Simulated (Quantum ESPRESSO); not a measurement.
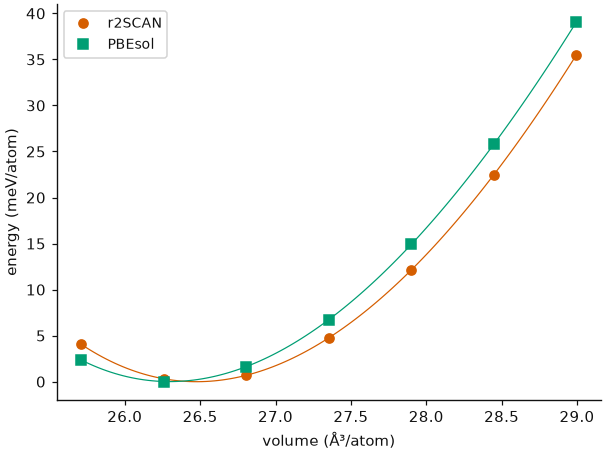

Calculation (Quantum ESPRESSO 7.5): plane-wave DFT, no spin polarisation; energies at scaled volumes of the given cell, shape and fractions fixed, counted from the fit's minimum, third-order Birch-Murnaghan fit. All runs: no spin polarisation.

occupations Fermi–Dirac; smearing width 0.05 eV.

Caption: Energy against volume, with one curve for each functional, for Sn (space group I4/mmm).

Settings that differ: r2SCAN: density cutoff 3810 eV, wave cutoff 952 eV, k mesh 8×8×8, potentials SG15-PBE-1.2; PBEsol: density cutoff 7400 eV, wave cutoff 925 eV, k mesh 10×10×10, potentials GBRV-1.5-PBEsol.

The fitted equilibrium volumes, smallest first, are PBEsol 26.297, r2SCAN 26.477 Å³/atom. The fitted bulk moduli, smallest first, are PBEsol 55.0, r2SCAN 55.7 GPa.

Limits of the calculation: potentials made for another functional (r2SCAN); the atomic fractions, and in a volume scan the shape, are frozen while scaling, which makes layered, chain and framework solids too stiff.

Timing: 15 timed runs behind this took 13 s to 7.8 min of wall time each (median 66 s), on 2 MPI ranks of Intel Xeon 6975P-C (Granite Rapids). Of these: PBEsol single point (6 runs), 13 to 14 s each; r2SCAN equation of state, 7.8 min. Each time covers all that its run computed. The hosts were shared, so the times are rough.
